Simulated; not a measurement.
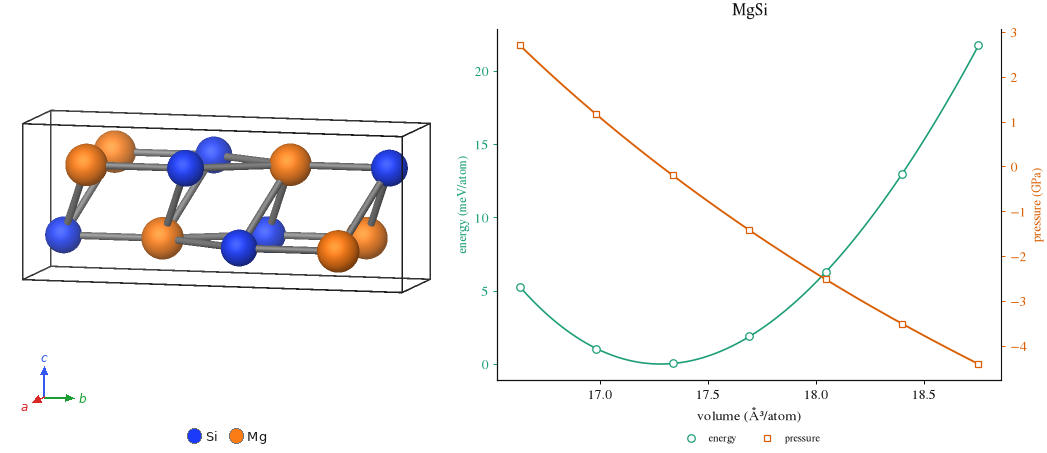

The picture above shows the energy and pressure against volume for MgSi, space group Cmcm (No. 63). The conventional cell is drawn beside the plot.

Cell as given: a = 5.630 Å, b = 5.630 Å, c = 4.340 Å, α = 90.00°, β = 90.00°, γ = 149.04°; 4 atoms.

Calculation: all-electron LAPW DFT, no spin polarisation; energies at scaled volumes of the given cell, shape and fractions fixed, counted from the fit's minimum, third-order Birch-Murnaghan fit. Level: PBEsol.

k mesh 9×9×6; occupations Fermi–Dirac; smearing width 0.05 eV; potentials all electron LAPW, scalar relativistic; program settings basis error eV/atom 0.001.

**What equilibrium volume and bulk modulus follow from the curve?**

A third-order Birch–Murnaghan fit gives V0 = 17.28 Å³/atom, B0 = 64.2 GPa and B′ = 4.3.

**Read off the course of the pressure.**

It falls from 2.70 GPa at volume 16.63 Å³/atom to −4.41 GPa at 18.75 Å³/atom, and changes sign near 17.29 Å³/atom.

Keep in mind: the atomic fractions, and in a volume scan the shape, are frozen while scaling, which makes layered, chain and framework solids too stiff.

The computed values:

```json
{"volume (Å³/atom)": "16.63", "energy (meV/atom)": "5.27", "pressure (GPa)": "2.70"}
{"volume (Å³/atom)": "16.98", "energy (meV/atom)": "1.05", "pressure (GPa)": "1.16"}
{"volume (Å³/atom)": "17.34", "energy (meV/atom)": "0.04", "pressure (GPa)": "-0.20"}
{"volume (Å³/atom)": "17.69", "energy (meV/atom)": "1.88", "pressure (GPa)": "-1.42"}
{"volume (Å³/atom)": "18.05", "energy (meV/atom)": "6.26", "pressure (GPa)": "-2.52"}
{"volume (Å³/atom)": "18.40", "energy (meV/atom)": "12.95", "pressure (GPa)": "-3.51"}
{"volume (Å³/atom)": "18.75", "energy (meV/atom)": "21.73", "pressure (GPa)": "-4.41"}
```

The PBEsol equation of state behind this (4 atoms in its input) needed 87 s of wall time on 2 threads of Arm Neoverse V2. The host was shared, so the time is rough. The program was a development build.
